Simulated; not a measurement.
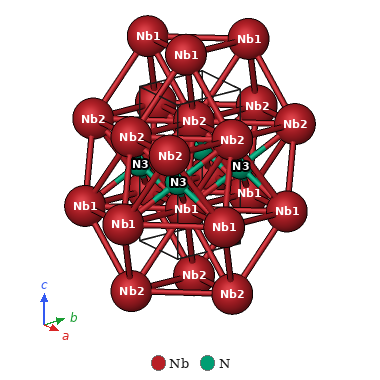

The system is Nb2N (P-3m1, No. 164; 3 atoms in the cell); the picture shows the reference structure. 
- The energy is mapped over the lattice constants a and c of the conventional cell.
- Coordinates scanned: (1) lattice constant a (and b); (2) lattice constant c.
- Nothing is relaxed (fractional coordinates fixed).
- The scan uses an 11 × 11 grid.
- Points are written as (first, second).
- Energies are in meV/atom, from the lowest grid point.
- Computed with DFT PBE, scalar-relativistic, plane waves, PAW. Settings: cutoff 520 eV, k-mesh 15×15×8 in the order of the run's cell vectors, gaussian smearing 0.15 eV, no spin polarisation.

Its coordinates:

```yaml
crystal:
  lattice:
    - [3.14097, 0.00000, 0.00000]
    - [-1.57049, 2.72016, 0.00000]
    - [0.00000, 0.00000, 4.84594]
  atoms:
    - { symbol: Nb, position: [0.66667, 0.33333, 0.25337] }
    - { symbol: Nb, position: [0.33333, 0.66667, 0.74663] }
    - { symbol: N, position: [0.00000, 0.00000, 0.50000] }
```

The input of one point:

```yaml
crystal:
  lattice:
    - [3.1409738443, 0.0, 0.0]
    - [-1.5704869221, 2.7201631418, 0.0]
    - [0.0, 0.0, 4.8459414478]
  atoms:
    - { symbol: Nb, position: [0.6666666667, 0.3333333333, 0.2533698417] }
    - { symbol: Nb, position: [0.3333333333, 0.6666666667, 0.7466301583] }
    - { symbol: "N", position: [0.0, 0.0, 0.5] }
basis:
  ecutwfc: 520.0
kpoints:
  mp_grid: { grid: [15, 15, 8] }
hamiltonian:
  xc: pbe
scf:
  occupations: { method: gaussian, width: 0.15 }
output:
  forces: true
  stress: true
  eigenvalues: true
```

Range: lattice constant a (and b) from 2.921 to 3.361 Å; lattice constant c from 4.604 to 5.088 Å.

**What landscape does the calculation give?**

The lowest grid point is at (3.141 Å, 4.846 Å). It is the only kind of minimum in the scanned range. The highest grid point, (2.921 Å, 4.604 Å), lies 496 meV/atom above the lowest. Round the minimum the valley is somewhat tilted: raising lattice constant a (and b) shifts the best value of lattice constant c downwards (coupling k₁₂/√(k₁₁k₂₂) about 0.5).

| lattice constant c ↓, lattice constant a (and b) → | 2.921 | 2.965 | 3.009 | 3.053 | 3.097 | 3.141 | 3.185 | 3.229 | 3.273 | 3.317 | 3.361 |
| --- | --- | --- | --- | --- | --- | --- | --- | --- | --- | --- | --- |
| 5.088 | 207 | 124 | 69 | 38 | 29 | 39 | 67 | 111 | 169 | 240 | 322 |
| 5.040 | 218 | 130 | 69 | 33 | 19 | 26 | 50 | 91 | 146 | 215 | 294 |
| 4.991 | 233 | 138 | 72 | 31 | 12 | 15 | 36 | 73 | 126 | 191 | 268 |
| 4.943 | 251 | 150 | 78 | 32 | 9 | 7 | 24 | 58 | 108 | 171 | 245 |
| 4.894 | 273 | 165 | 87 | 36 | 8 | 2 | 15 | 46 | 92 | 152 | 224 |
| 4.846 | 299 | 184 | 100 | 43 | 10 | 0 | 9 | 37 | 79 | 137 | 206 |
| 4.798 | 329 | 208 | 117 | 54 | 17 | 2 | 7 | 30 | 70 | 124 | 191 |
| 4.749 | 363 | 235 | 138 | 70 | 27 | 7 | 8 | 27 | 63 | 114 | 179 |
| 4.701 | 403 | 267 | 163 | 89 | 41 | 16 | 13 | 28 | 60 | 108 | 170 |
| 4.652 | 447 | 304 | 194 | 113 | 59 | 29 | 21 | 32 | 61 | 106 | 164 |
| 4.604 | 496 | 346 | 229 | 142 | 82 | 47 | 34 | 41 | 66 | 107 | 163 |

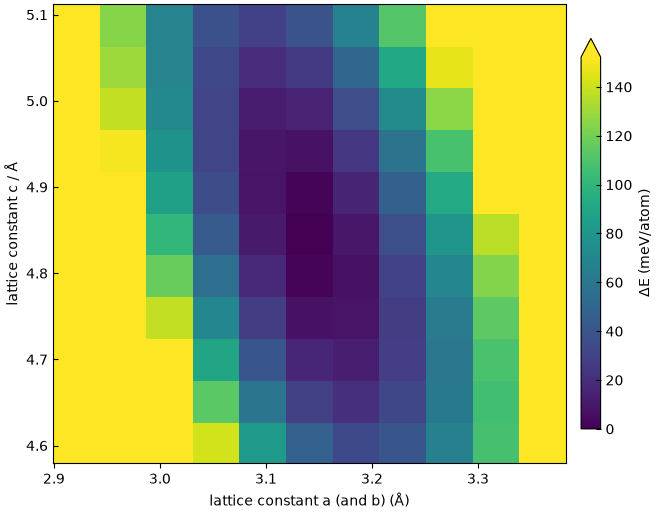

The picture shows one coloured cell a grid point, one colour for all values above the top of the scale.

Each point was launched as `dft run input.yaml --threads 2 --pin off --max-ram 4096MiB --backend cpu --events-out ev --progress --plain --runs-dir out`. Time for the 121 points that were run: 9.1 min on 2 threads of Intel(R) Xeon(R) Platinum 8259CL CPU @ 2.50GHz (Skylake/Cascade Lake), on a shared host.
